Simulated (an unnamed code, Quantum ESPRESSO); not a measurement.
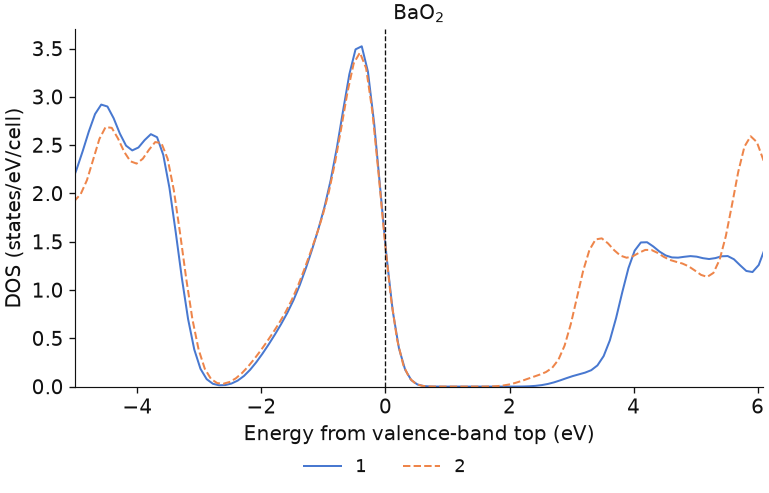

Total densities of states of BaO2, space group I4/mmm, 3 atoms in the primitive cell (a = 3.802 Å, c = 6.779 Å (tetragonal axes)), by two methods on the same cell. The DOS curves are built from the levels of the k mesh with Gaussians 0.55 eV wide, which also blur the band edges; ripples of that width can come from the mesh. Each is counted from its own valence-band top.

Which curve is which? The methods: PBEsol (Quantum ESPRESSO), r2SCAN (unnamed code).

Answer. 1 is r2SCAN (unnamed code); 2 is PBEsol (Quantum ESPRESSO). r2SCAN (unnamed code) gives a gap of 2.69 eV and PBEsol (Quantum ESPRESSO) gives a gap of 2.09 eV.

Settings. r2SCAN (unnamed code): unnamed-code PAW, no spin polarisation, no spin-orbit coupling, 10×10×10 k mesh, 500 eV cutoff, Fermi-Dirac smearing of 0.05 eV (unnamed code). PBEsol (Quantum ESPRESSO): GBRV 1.5 PBEsol, no spin polarisation, no spin-orbit coupling, 10×10×10 k mesh, 612 eV cutoff, Fermi-Dirac smearing of 0.05 eV (Quantum ESPRESSO 7.5).

Gaps are the smallest over all k points computed. The two runs differ in program as well. Spin-orbit coupling is left out, which matters for Ba. LDA, GGA and most meta-GGA functionals understate gaps. r2SCAN (unnamed code): the PAW data sets were made with another functional.

Wall time with 3 atoms in the input: r2SCAN band structure in the unnamed code, 12 s on one thread of Intel Xeon at 2.3 GHz. The hosts were shared, and the unnamed code was a development build.
